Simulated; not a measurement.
The coordinates of a crystal:

```
Al
1.0
     3.45723    0.00000    0.00000
     0.00000    3.45723    0.00000
     0.00000    0.00000    2.69664
Al
2
Direct
  0.00000 0.00000 0.00000
  0.50000 0.50000 0.50000
```

> Characterise the structure given above.

The element is aluminium. Space group: I4/mmm (No. 139). Lattice: body-centred tetragonal. The cell holds two atoms. The neighbours of Al are ten Al at 2.70 to 2.79 Å. The bonds build a three-dimensional framework.

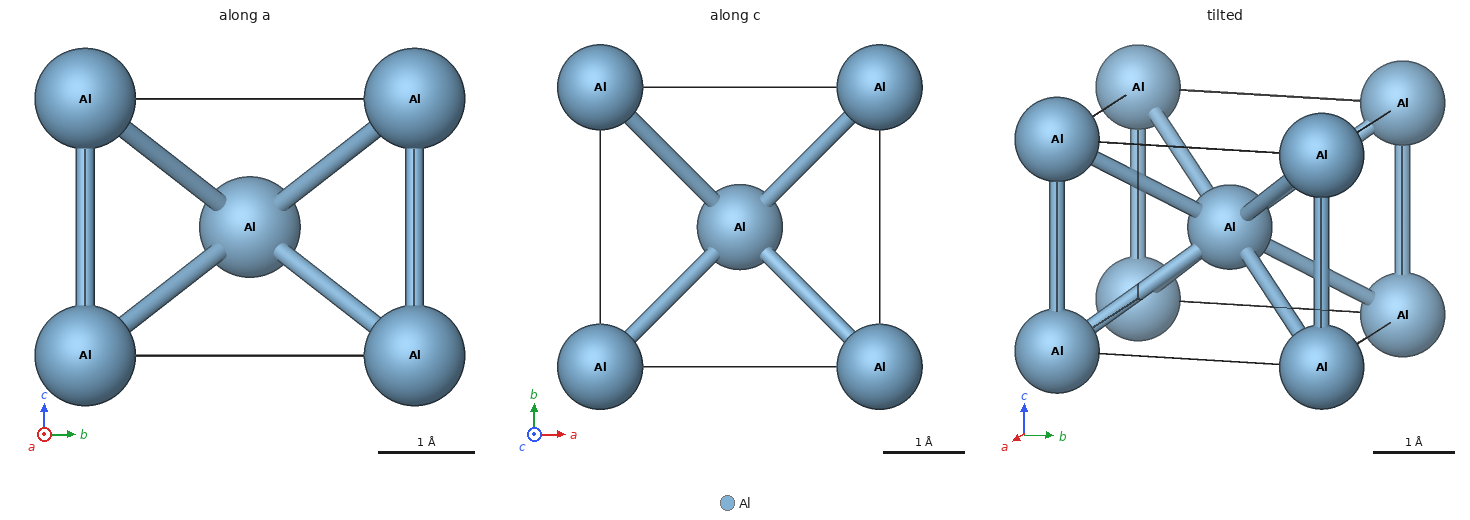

We look at a ball-and-stick model of the crystal along the a axis, along the c axis and slightly off an axis. The parallelepiped is the conventional unit cell. Colours: aluminium light blue.

Starting structure: a structure listed in the Materials Project. The cell was then strained or its atoms displaced on purpose. The program was used for an electronic-structure calculation on it.

Time and hardware: the LDA single point behind this took 11 s on one thread (processor not recorded). The program was a development build.
